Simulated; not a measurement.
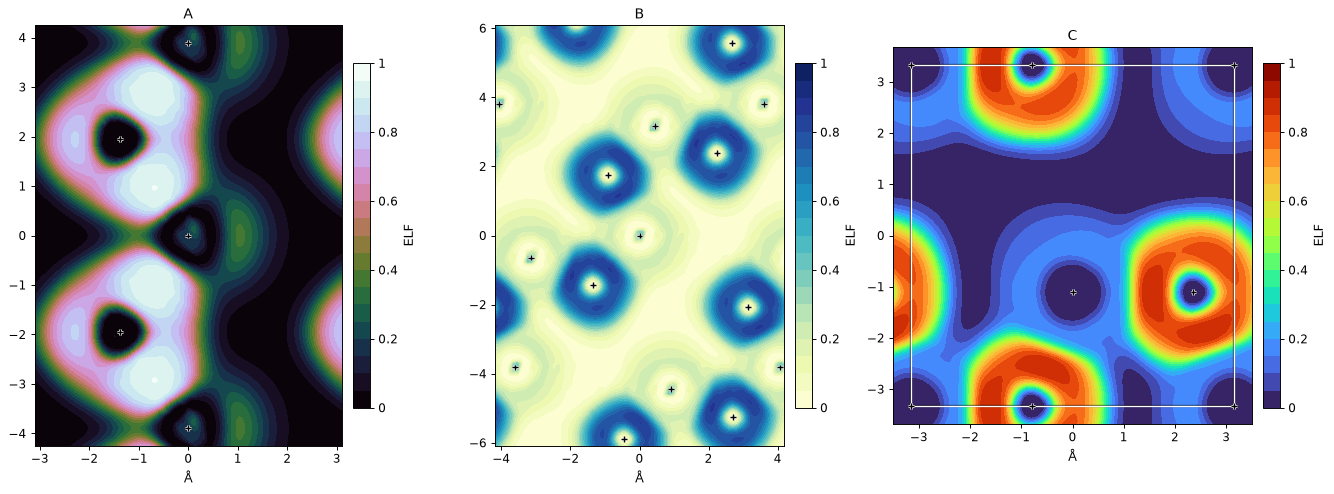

The electron localisation function of 3 systems, each on a plane through atoms (crosses mark nuclei in the plane).

Computed with DFT PBE, scalar-relativistic, plane waves, PAW.

System 1: GaN, the (101̄) plane of the calculation cell. Space group P6₃mc; a cell that goes back to a database of computed crystals (as listed there, or changed since), not necessarily the ambient phase.

```
CELL_PARAMETERS angstrom
0.00000 5.57438 -5.24317
4.82756 -2.78719 -5.24317
-4.82756 -2.78719 -5.24317
ATOMIC_POSITIONS crystal
Ga 0.94473 0.27807 0.27807
Ga 0.27807 0.94473 0.27807
Ga 0.94473 0.61140 0.94473
Ga 0.61140 0.61140 0.27807
Ga 0.27807 0.27807 0.94473
Ga 0.94473 0.94473 0.61140
Ga 0.61140 0.94473 0.94473
Ga 0.27807 0.61140 0.61140
Ga 0.61140 0.27807 0.61140
Ga 0.88918 0.88918 0.22251
Ga 0.22251 0.55584 0.22251
Ga 0.88918 0.22251 0.88918
Ga 0.55584 0.22251 0.22251
Ga 0.22251 0.88918 0.88918
Ga 0.88918 0.55584 0.55584
Ga 0.55584 0.55584 0.88918
Ga 0.22251 0.22251 0.55584
Ga 0.55584 0.88918 0.55584
N 0.81916 0.15249 0.15249
N 0.15249 0.81916 0.15249
N 0.81916 0.48582 0.81916
N 0.48582 0.48582 0.15249
N 0.15249 0.15249 0.81916
N 0.81916 0.81916 0.48582
N 0.48582 0.81916 0.81916
N 0.15249 0.48582 0.48582
N 0.48582 0.15249 0.48582
N 0.09693 0.09693 0.43027
N 0.43027 0.76360 0.43027
N 0.09693 0.43027 0.09693
N 0.76360 0.43027 0.43027
N 0.43027 0.09693 0.09693
N 0.09693 0.76360 0.76360
N 0.76360 0.76360 0.09693
N 0.43027 0.43027 0.76360
N 0.76360 0.09693 0.76360
```

System 2: ZnS, the (110) plane of the conventional cell. Space group P6₃mc; a cell that goes back to a database of computed crystals (as listed there, or changed since), not necessarily the ambient phase.

```xyz
4
Lattice="3.8441 0.0000 0.0000 -1.9220 3.3291 0.0000 0.0000 0.0000 6.3046" Properties=species:S:1:pos:R:3 pbc="T T T"
Zn    0.0000    2.2194    0.0017
Zn    1.9221    1.1097    3.1540
S     0.0000    2.2194    2.3625
S     1.9221    1.1097    5.5149
```

System 3: AlP, the (011) plane of the conventional cell. Space group F-43m.

Match each panel to its system.

Panel A is system 3, AlP: the plane holds Al and P. Al–P (2.38 Å): the ELF peaks at about 0.95 between the atoms; a covalent bond. Panel B is system 1, GaN: the plane holds Ga and N. Ga–N (1.98 Å): the ELF peaks at about 0.85 in the valence shell of N, 0.7 Å from its nucleus, and is about 0.50 at the midpoint. Panel C is system 2, ZnS: the plane holds Zn and S. Zn–S (2.36 Å): the ELF peaks at about 0.90 in the valence shell of S, 0.8 Å from its nucleus, and is about 0.55 at the midpoint.

Wall time of the runs: PBE single point (36 atoms), 6.8 s on 4 threads; PBE cell relaxation (2 runs, 2 to 4 atoms), 6.6 to 35 s each on one thread. They ran on various Arm Neoverse and Intel Xeon processors. Launch command of the longest: `dft run input.yaml --threads 1 --pin off --max-ram 2560MiB --backend cpu --events-out ev --progress --plain --runs-dir out`. The times give a sense of scale, and aren't a controlled comparison. The hosts were shared, and the program was a development build.
